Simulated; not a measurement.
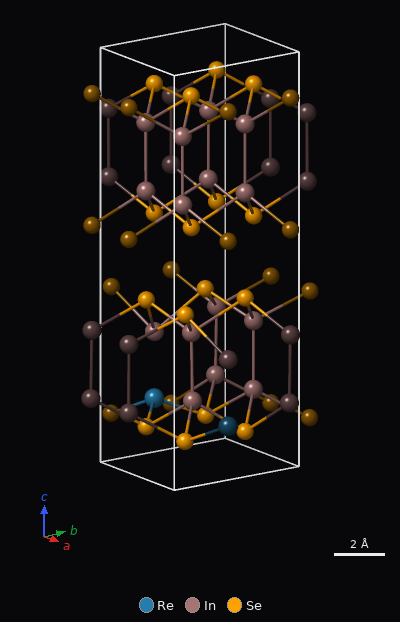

The structure (ball-and-stick view of the cell of the calculation, seen slightly off an axis; neighbours outside the cell are drawn fainter). An atom can appear more than once, as a periodic image.

**Single-point calculation of In15ReSe16 (charge +1) (part 1 of 3)**

System: In15ReSe16 (defect cell, 32 atoms in the cell, total charge +1).
Method: DFT PBE, scalar-relativistic, plane waves, PAW, spin-polarised.

The structure derives from an entry of the Crystallography Open Database. Figures and captions count atoms from 1; the log counts them from 0 in places.

Output:
```
Engine: dft, x86_64-unknown-linux-gnu
Pseudopotentials: kind: paw
Pseudopotential: Re, paw, valence charge 15, recommended cutoff 420 eV (normal), Re.paw
Pseudopotential: In, paw, valence charge 13, recommended cutoff 420 eV (normal), In.paw
Pseudopotential: Se, paw, valence charge 16, recommended cutoff 420 eV (normal), Se.paw
Functional definition: PBE
  parameter kappa = 0.804
  parameter beta = 0.06672455060314922
  exchange = pbe_x(kappa = kappa, mu = beta*pi^2/3)
  correlation = pbe_c(beta = beta)
Crystal: 32 atoms, lattice volume = 961.961 Å³
Basis set: ecut = 420 eV, 18855 PW (Γ), exchange–correlation on 120×120×240 points (8 copies of the dense FFT grid, shifted against one another)
Bands: 280, of which v1, the nominal top of the filled ones, is band 233 counted from 1 (232 counted from 0)
Symmetry: 1 space group operations
Space group: P1 (ITA 1), of the structure as read, at distance tolerance 9.9e-5 Å
Magnetic group: BNS 1.1 (UNI 1), of the structure as read, at distance tolerance 9.9e-5 Å
k-points: 5 of 9 (time reversal used)
Non-local potential: Re, projectors of the file, l = 0: 3, l = 1: 2, l = 2: 2, l = 3: 1
Non-local potential: In, projectors of the file, l = 0: 2, l = 1: 2, l = 2: 2, l = 3: 2
Non-local potential: Se, projectors of the file, l = 0: 2, l = 1: 2, l = 2: 3, l = 3: 1
PAW form: soft (Blöchl's): semilocal exchange-correlation on the pseudo side does not see the compensation charge
PAW one-centre angular grid: Re, 590 points (default); XC on 64 Gauss nodes
PAW one-centre angular grid: In, 590 points (default); XC on 64 Gauss nodes
PAW one-centre angular grid: Se, 590 points (default); XC on 64 Gauss nodes
Starting moments: Σ|m| = 1.4 μB on 4 of 32 sites
Initial wavefunctions: pseudopotential atomic-orbital guess
Functional: x = pbe(κ = 0.804, μ = 0.2195149727645171), c = pbe(β = 0.06672455060314922)
SCF iter   1: F=—  HF=-182381.842162 eV  |F-HF|=—  |Δ(HF+E_count)|=         —  Δρ=2.51e-2 (↑2.51e-2 ↓2.43e-2)  dr2=1.18e2  dr2_m=5.34e-2  M=0.566 μB ∫|m|=0.632 μB  β_m=0.30  ethr=3.10e-3  ⟨swp⟩=6.0  Hψ=9977  notcnv=0
Mixer restart at iter 1: flushing history
preconditioner: auto → Resta (q_TF=auto, 2.417 Å⁻¹)  ε∞=3.1  [insulator: Δε(μ)=0.066 eV  Ē_g=14.187 eV  σ=0.050 eV  W_gap=0.64  n_scr=234 (ndim 8)  ℏωp=20.6 eV  f_vac=0.043  D(μ)=7.24/eV (n_scr^D=36)  ε∞_Penn≈3.1]
spin=Collinear: Resta preconditioning applied to the charge; magnetization (m = ρ↑ − ρ↓) channel mixes plain (no charge-response kernel on spin).
SCF iter   2: F=—  HF=-182363.662914 eV  |F-HF|=—  |Δ(HF+E_count)|=    1.82e1  Δρ=1.30e-2 (↑1.30e-2 ↓1.25e-2)  dr2=1.63e1  dr2_m=1.89e-2  M=0.816 μB ∫|m|=0.870 μB  β_m=0.38  ethr=3.10e-3  ⟨swp⟩=3.0  Hψ=6310  notcnv=0  defer=410
SCF iter   3: F=—  HF=-182360.503229 eV  |F-HF|=—  |Δ(HF+E_count)|=    3.16e0  Δρ=6.52e-3 (↑6.52e-3 ↓6.16e-3)  dr2=1.96e0  dr2_m=1.10e-2  M=0.999 μB ∫|m|=1.061 μB  β_m=0.48  ethr=3.10e-3  ⟨swp⟩=2.8  Hψ=3399  notcnv=0  defer=417
SCF iter   4: F=—  HF=-182360.485518 eV  |F-HF|=—  |Δ(HF+E_count)|=   1.77e-2  Δρ=3.15e-3 (↑3.15e-3 ↓3.02e-3)  dr2=1.14e0  dr2_m=2.11e-3  M=1.068 μB ∫|m|=1.143 μB  β_m=0.50  ethr=4.21e-4  ⟨swp⟩=3.2  Hψ=3156  notcnv=0  defer=417
SCF iter   5: F=—  HF=-182360.650043 eV  |F-HF|=—  |Δ(HF+E_count)|=   1.65e-1  Δρ=1.30e-3 (↑1.30e-3 ↓1.25e-3)  dr2=1.28e-1  dr2_m=3.83e-4  M=1.028 μB ∫|m|=1.129 μB  β_m=0.58  ethr=2.45e-4  ⟨swp⟩=4.1  Hψ=3337  notcnv=0  defer=411
SCF iter   6: F=—  HF=-182360.685970 eV  |F-HF|=—  |Δ(HF+E_count)|=   3.59e-2  Δρ=4.90e-4 (↑4.90e-4 ↓4.65e-4)  dr2=1.34e-2  dr2_m=7.97e-5  M=1.052 μB ∫|m|=1.158 μB  β_m=0.67  ethr=2.75e-5  ⟨swp⟩=2.0  Hψ=4065  notcnv=0  defer=411
SCF iter   7: F=—  HF=-182360.689122 eV  |F-HF|=—  |Δ(HF+E_count)|=   3.15e-3  Δρ=1.95e-4 (↑1.85e-4 ↓1.95e-4)  dr2=2.89e-3  dr2_m=4.88e-6  M=1.040 μB ∫|m|=1.152 μB  β_m=0.78  ethr=2.88e-6  ⟨swp⟩=2.0  Hψ=3853  notcnv=0  defer=411
SCF iter   8: F=—  HF=-182360.692471 eV  |F-HF|=—  |Δ(HF+E_count)|=   3.35e-3  Δρ=1.16e-4 (↑1.16e-4 ↓9.13e-5)  dr2=1.85e-3  dr2_m=8.30e-6  M=1.057 μB ∫|m|=1.166 μB  β_m=0.71  ethr=6.21e-7  ⟨swp⟩=2.0  Hψ=3472  notcnv=0  defer=411
SCF iter   9: F=—  HF=-182360.692735 eV  |F-HF|=—  |Δ(HF+E_count)|=   2.64e-4  Δρ=4.08e-5 (↑4.08e-5 ↓4.02e-5)  dr2=1.60e-4  dr2_m=4.25e-7  M=1.046 μB ∫|m|=1.157 μB  β_m=0.77  ethr=3.97e-7  ⟨swp⟩=2.0  Hψ=3310  notcnv=0  defer=411
SCF iter  10: F=—  HF=-182360.692872 eV  |F-HF|=—  |Δ(HF+E_count)|=   1.37e-4  Δρ=1.80e-5 (↑1.80e-5 ↓1.77e-5)  dr2=2.39e-5  dr2_m=6.79e-8  M=1.048 μB ∫|m|=1.159 μB  β_m=0.70  ethr=3.44e-8  ⟨swp⟩=2.0  Hψ=4970  notcnv=0  defer=411
SCF iter  11: F=—  HF=-182360.692881 eV  |F-HF|=—  |Δ(HF+E_count)|=   8.98e-6  Δρ=8.21e-6 (↑8.16e-6 ↓8.21e-6)  dr2=4.83e-6  dr2_m=2.43e-8  M=1.048 μB ∫|m|=1.159 μB  β_m=0.72  ethr=5.13e-9  ⟨swp⟩=2.0  Hψ=4966  notcnv=0  defer=411
SCF iter  12: F=—  HF=-182360.692888 eV  |F-HF|=—  |Δ(HF+E_count)|=   7.60e-6  Δρ=3.33e-6 (↑3.21e-6 ↓3.33e-6)  dr2=7.65e-7  dr2_m=9.14e-9  M=1.049 μB ∫|m|=1.159 μB  β_m=0.74  ethr=1.04e-9  ⟨swp⟩=2.0  Hψ=4971  notcnv=0  defer=411
SCF iter  13: F=—  HF=-182360.692889 eV  |F-HF|=—  |Δ(HF+E_count)|=   1.16e-6  Δρ=2.26e-6 (↑2.26e-6 ↓1.98e-6)  dr2=9.51e-7  dr2_m=1.07e-8  M=1.049 μB ∫|m|=1.160 μB  β_m=0.70  ethr=1.64e-10  ⟨swp⟩=2.0  Hψ=4970  notcnv=0  defer=411
SCF iter  14: F=—  HF=-182360.692889 eV  |F-HF|=—  |Δ(HF+E_count)|=   1.29e-7  Δρ=1.25e-6 (↑1.25e-6 ↓1.07e-6)  dr2=1.63e-7  dr2_m=3.47e-9  M=1.049 μB ∫|m|=1.160 μB  β_m=0.71  ethr=1.64e-10  ⟨swp⟩=2.0  Hψ=3316  notcnv=0  defer=411
SCF iter  15: F=—  HF=-182360.692890 eV  |F-HF|=—  |Δ(HF+E_count)|=   8.00e-8  Δρ=9.72e-7 (↑9.72e-7 ↓5.70e-7)  dr2=5.20e-8  dr2_m=1.58e-9  M=1.049 μB ∫|m|=1.160 μB  β_m=0.85  ethr=2.15e-11  ⟨swp⟩=11.1  Hψ=15357  notcnv=0
SCF iter  16: F=—  HF=-182360.692890 eV  |F-HF|=—  |Δ(HF+E_count)|=   1.85e-8  Δρ=3.71e-7 (↑3.71e-7 ↓2.76e-7)  dr2=1.17e-8  dr2_m=5.34e-10  M=1.049 μB ∫|m|=1.160 μB  β_m=0.78  ethr=1.12e-11  ⟨swp⟩=3.0  Hψ=7183  notcnv=0
SCF iter  17: F=-182360.692890 eV  HF=-182360.692890 eV  |F-HF|=1.62e-8  |Δ(HF+E_count)|=   3.03e-9  Δρ=4.00e-7 (↑2.41e-7 ↓4.00e-7)  dr2=1.69e-8  dr2_m=9.49e-11  M=1.049 μB ∫|m|=1.160 μB  ethr=2.51e-12  ⟨swp⟩=3.0  Hψ=5247  notcnv=0
SCF 1 converged in 17 iterations: F = -182360.692890 eV  dr2 = 1.69e-8
  greatest PAW one-centre occupation: 1.000 electrons in one spin orbital (limit 2), on the Se atom at site 21 (counted from 0), in its partial waves of l = 2
```

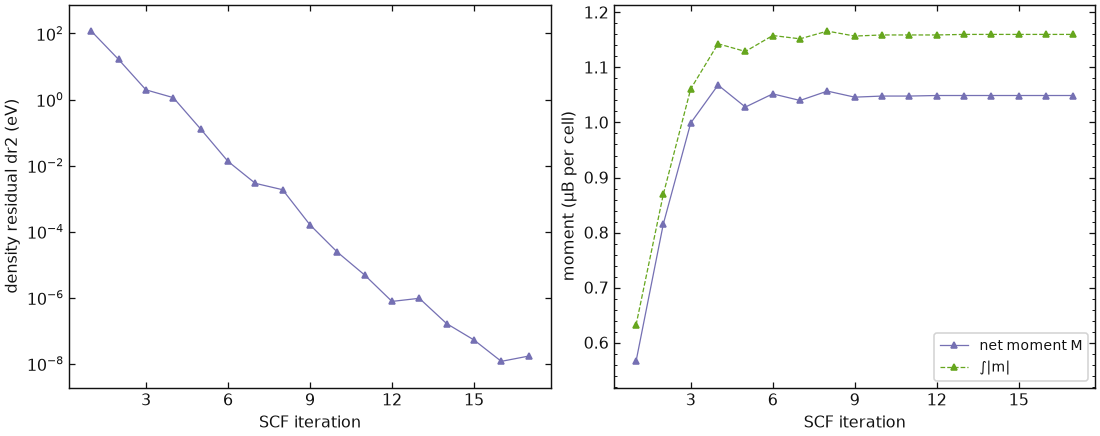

Convergence of the self-consistent field: density residual dr2 and magnetic moment against the SCF iteration. The residual falls almost steadily, with no more than small rises. The net moment goes from 0.6 to 1.0 μB per cell.

```
SCF converged after 17 iterations
Magnetization: 1.0489 μB (233.0245 up, 231.9755 down)
Absolute magnetization: 1.1583 μB (∫|ρ↑−ρ↓|, with the PAW one-centre terms)
Spin contamination: 0.0272 ħ² per cell (⟨S²⟩ above its minimum at these occupations)
Per-site moments (μB) at R_I (Å): [(0.515349067021276, 0.9801986996513503), (0.007646134971203891, 1.0996555127433476), (0.007629781740367847, 1.0995965128493188), (0.007649911035581362, 1.0992573767027427), (0.0006449234316730426, 1.0974745500003416), (0.0006379496933374935, 1.0974449854448218), (0.0006450004752978386, 1.0974653758160755), (0.0009974385853827367, 1.1001013046716808), (-0.004475465970621069, 1.122956022374921), (0.0014749238096382483, 1.0903990682579061), (0.0014489122947311792, 1.090341146861862), (0.0014795627799807616, 1.090328865455943), (0.0008553934585073911, 1.0989151055056225), (0.0008509976081097934, 1.0989057675553018), (0.0008544669800941962, 1.0989136917354116), (0.000564249705154986, 1.100933200154892), (0.0036233569211438542, 1.0974449854448218), (0.0034215038594859843, 1.0984115576565023), (0.0034270717761902803, 1.0983790866462892), (0.0034150097858940487, 1.0984018580892982), (0.021024794993957516, 0.9807503873771845), (0.021401327011099303, 0.9801986996513503), (0.02090198743991627, 0.9806356372175509), (-0.0007146021210745955, 1.0992573767027427), (0.004482795740558397, 1.0989057675553018), (0.003592730901530409, 1.1002931624267294), (0.0036107414703264, 1.1003361475504356), (0.0035968530080707117, 1.1003277241538494), (0.007076450388200238, 1.0904162210784478), (0.007093038322089547, 1.0903387960180806), (0.007110708348772082, 1.090328865455943), (0.0012352915129035646, 1.0982031175848375)]
Free energy (F): -182360.692890 eV
Harris-Foulkes:  -182360.692890 eV  (|F-HF|=1.62e-8)
Internal energy: -182360.683142 eV  (E = F + TS)
E sigma→0 (E₀):  -182360.688016 eV
Entropy (-TS):   -0.009748 eV (-0.305 meV/atom)
Fermi energy:    6.776506 eV
--- Per-component energies (eV) ---
  E_band       = -7702.791779
  E_kinetic    = 6054.789305
  E_local      = -64634.025717  (includes V_loc(G=0)·N_el)
  E_nonlocal   = -3969.913099
  E_hartree    = 29690.401899
  E_xc         = -5282.124161
  E_vxc        = -3339.065998  (∫ρ·V_xc dr)
  E_paw        = -101566.434174  (= ΣΔE_a)
  E_vpaw       = -1195.373562  (= ΣTr[D̂ρ^β])
  E_aug_tail   = -0.009222  (compensation charges beyond the density's cutoff)
  E_ewald      = -42653.367972
  E_smearing   = -0.009748  (= −TS)
  E_closure    = 0.000000  (closes the sum)
  E_deformation_potential = 12.471393  (in the stress; not in F)
  Σ components = -182360.692890   (vs F -182360.692890, Δ=0.00e0)
--- Forces (eV/Å), atoms counted from 1 ---
  atom   1  Re     0.00442824    -0.00044775    -0.17583179
  atom   2  In    -0.15999039    -0.09420238     0.17236555
  atom   3  In    -0.00139543     0.18723529     0.17620722
  atom   4  In     0.15636381    -0.09449870     0.17390822
  atom   5  In     0.01293523    -0.01177423    -0.02682127
  atom   6  In    -0.00145422     0.01844868    -0.02578763
  atom   7  In    -0.01287609    -0.01001935    -0.02591279
  atom   8  In     0.00134942     0.00331277    -0.06473768
  atom   9  In    -0.00278692    -0.00498227     0.41982491
  atom  10  In     0.02381865     0.01572848     0.17469469
  atom  11  In     0.00120657    -0.03217883     0.17318893
  atom  12  In    -0.02331491     0.01725637     0.17505544
  atom  13  In    -0.02476060     0.01688259     0.01021551
  atom  14  In     0.00195387    -0.03035579     0.00824502
  atom  15  In     0.02485848     0.01469688     0.01034814
  atom  16  In    -0.00188793    -0.00123815     0.03409455
  atom  17  Se     0.00094178     0.00165215     0.02187279
  atom  18  Se    -0.00735258    -0.00500140     0.00470902
  atom  19  Se    -0.00066573     0.00967556     0.00932499
  atom  20  Se     0.00718979    -0.00567810     0.00699412
  atom  21  Se    -0.26996008     0.15389503    -0.22119542
  atom  22  Se     0.00010938    -0.30164212    -0.22402649
  atom  23  Se     0.26531042     0.15200626    -0.22037352
  atom  24  Se     0.00335722     0.00166450    -0.03074652
  atom  25  Se    -0.00091291    -0.00086116     0.03813787
  atom  26  Se     0.01052047     0.00666375     0.02119321
  atom  27  Se     0.00051973    -0.01342987     0.02387212
  atom  28  Se    -0.01027157     0.00715251     0.02330248
  atom  29  Se    -0.03478859     0.02161333    -0.16620627
  atom  30  Se     0.00034208    -0.04281178    -0.16863609
  atom  31  Se     0.03880749     0.02260055    -0.16257607
  atom  32  Se    -0.00159463    -0.00136282    -0.16462115
  max |Σ_I F_I| component: 8.21e-5 eV/Å
--- Band table (eV; the first three rows and the last of 10) ---
  k-point 0 ↑: bands = ["-73.4947", "-41.3445", "-41.3440", "-41.3429", "-41.3416", "-41.3412", "-41.3402", "-41.3109", "-41.3102", "-41.3080", ... 70 levels left out ..., "-40.1639", "-35.6097", "-35.6083", "-35.2194", "-8.1144", "-8.0443", "-8.0441", "-7.9826", "-7.9339", "-7.9332", "-7.9022", "-7.8465", "-7.8458", "-7.8324", "-7.8077", "-7.8074", "-7.7836", "-7.7612", "-7.7611", "-7.7407", "-7.7407", "-7.7129", "-7.6819", "-7.6816", "-7.6670", "-7.5790", "-7.5787", "-7.5776", "-7.5773",
      "-7.5730", "-7.5616", "-7.5346", "-7.5200", "-7.5179", "-7.5044", "-7.5040", "-7.4954", "-7.4951", "-7.4758", "-7.4755", "-7.4685", "-7.4559", "-7.4448", "-7.4446", "-7.3970", "-7.3968", "-7.3841", "-7.3792", "-7.3790", "-7.3747", "-7.3745", "-7.3742", "-7.3365", "-7.3363", "-7.3310", "-7.3310", "-7.3119", "-7.3051", "-7.3050", "-7.2858", "-7.2856", "-7.2455", "-7.2453", "-7.2298", "-7.2222", "-7.2218", "-7.2104", "-7.1963", "-7.1961",
      "-7.1706", "-7.1346", "-7.1343", "-7.1163", "-7.1111", "-7.1108", "-7.0992", "-6.9843", "-6.9500", "-6.9496", "-6.9235", "-6.2736", "-6.1880", "-6.1869", "-6.0640", "-5.9148", "-5.5240", "-5.2194", "-5.2140", "-5.2122", "-5.0202", "-5.0197", "-4.9846", "-4.9296", "-4.9285", "-4.9028", "0.4434", "0.4440", "0.5512", "0.9025", "0.9257", "0.9263", "1.0401", "1.2278", "1.2280", "1.2310", "1.4726", "1.6841", "1.6851", "1.6858",
      "2.6836", "2.7833", "2.7852", "3.3224", "3.3228", "3.4527", "3.5645", "3.8772", "3.8795", "4.0543", "4.1314", "4.1319", "4.1324", "4.1433", "4.5461", "4.5475", "4.6076", "4.6946", "4.6951", "4.8927", "4.8931", "4.9073", "4.9159", "4.9407", "4.9409", "4.9851", "4.9865", "5.0749", "5.0961", "5.1378", "5.1380", "5.2061", "5.5663", "5.5666", "5.6546", "5.7005", "5.7005", "5.9068", "5.9069", "6.0028",
      "6.0029", "6.3350", "6.3358", "6.5609", "7.2978", "7.4687", "7.4699", "7.7636", "8.2384", "8.2388", "8.4244", "8.4961", "8.6644", "8.6646", "8.7262", "8.9604", "8.9614", "8.9742", "9.0256", "9.2721", "9.2731", "9.2818", "9.9571", "10.4799", "10.4809", "10.5972", "10.5975", "10.6022", "10.8951", "10.9573", "10.9617", "10.9626", "11.1062", "11.1067", "11.2249", "11.2259", "11.2716", "11.4568", "11.4569", "11.6693",
      "11.6699", "11.7275", "11.7400", "12.0831", "12.0836", "12.3865", "12.5473", "12.5482", "12.7833", "12.7836", "13.0273"]
```

The run behind this (32 atoms in its input) took 3 min (wall time) on 4 threads of Intel Xeon 6975P-C (Granite Rapids), with a peak memory of 5.8 GiB. The command was `dft run input.yaml --threads 4 --pin off --max-ram 10240MiB --backend cpu --events-out ev --progress --plain --runs-dir out`. The host was shared, so the time is rough. The program was a development build.
